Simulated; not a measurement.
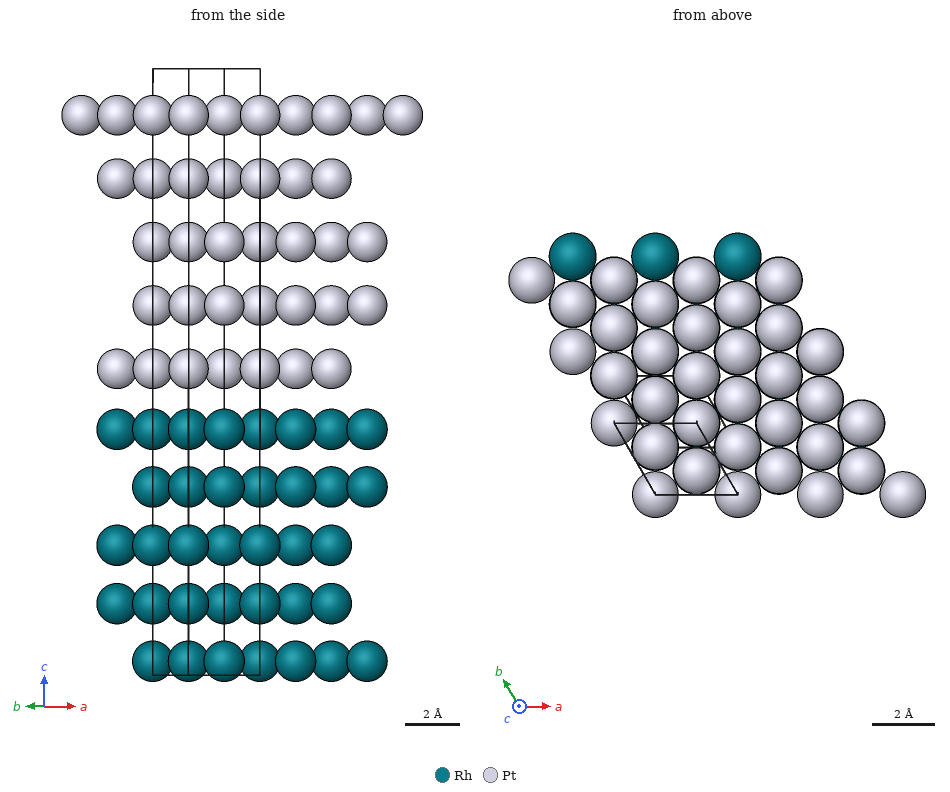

A spheres-only picture of a periodic stack of two materials, seen from the side and from above; the box is the simulation cell in a reduced setting, and 3×3 cells are drawn in the plane (a layer on the cell's face shows at both ends).

**Identify both sides of the interface and their planes.**

Rh (1 1 1) (Fm-3m, 5 atoms) and Pt (1 1 1) (Fm-3m, 5 atoms).

**Give the in-plane cell and the period of the stack.**

The in-plane vectors are 2.67 and 2.67 Å long, those of Rh, to which Pt is strained; the stack repeats after 22.7 Å.

The atoms and the stacking vector were relaxed with DFT PBEsol, scalar-relativistic, plane waves, PAW, the in-plane cell held. The two parents, named as they started, are listed structures, not always the stable forms, and thin layers can change their stacking on relaxation.

Run time: the PBEsol cell relaxation behind this (10 atoms in its input) needed 4.1 min on 2 threads (processor not recorded). The program was a development build.
